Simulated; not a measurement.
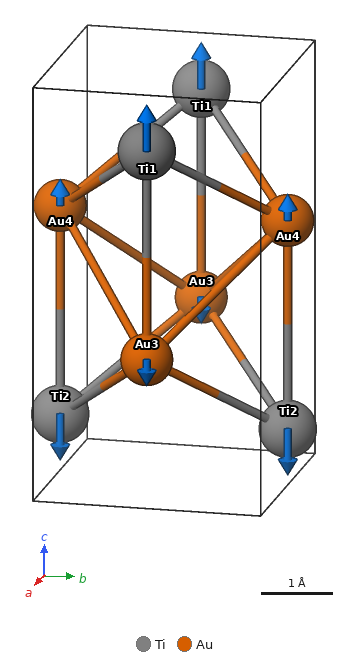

A symmetric starting cell of TiAu. The blue arrows show how the atoms are displaced (without the part that the change of the cell carries along), magnified 20 times. Besides, the cell is strained by −5.1 % along c and +3.9 % across it (volume +2.6 %). The picture is a ball-and-stick view of the cell of the calculation, seen slightly off an axis.

Level of theory: DFT PBE, scalar-relativistic, plane waves, PAW. (plane-wave cutoff 420 eV; k-point mesh 12 × 12 × 8; occupations gaussian; smearing width 0.1 eV; no spin polarisation)

**How are the atoms displaced, and what does the calculation give?**

Atoms are displaced by 0.03 Å relative to the cell: Au3 0.02 Å along −c, Ti1 0.03 Å along +c. No relaxation follows. The starting cell wasn't computed here and needn't be at equilibrium, so pressure and forces aren't due to the change alone. Some distances before and after: Au–Ti 3.026 → 2.818 Å, Au–Ti 3.077 → 2.976 Å, Au–Ti 2.721 → 2.775 Å, Au–Au 2.902 → 2.952 Å. The space group stays P4/nmm (No. 129). The pressure is −0.2 GPa (not all of it need come from the change, since the unchanged cell can be under pressure at this level too). The principal stresses (compression positive) are 6.4 GPa along c and −3.5 GPa across it. The largest forces, 0.74 eV/Å, act on Ti1 and Ti2; on Ti1 it points along −c. The forces point straight back along the displacements (cosine −0.99).

Time and hardware: the PBE single point behind this (4 atoms in its input) took 21 s of wall time on one thread (processor not recorded). Command: `dft run input.yaml --threads 1 --pin off --max-ram 1331MiB --backend cpu --events-out ev --progress --plain --runs-dir out`. The program was a development build.
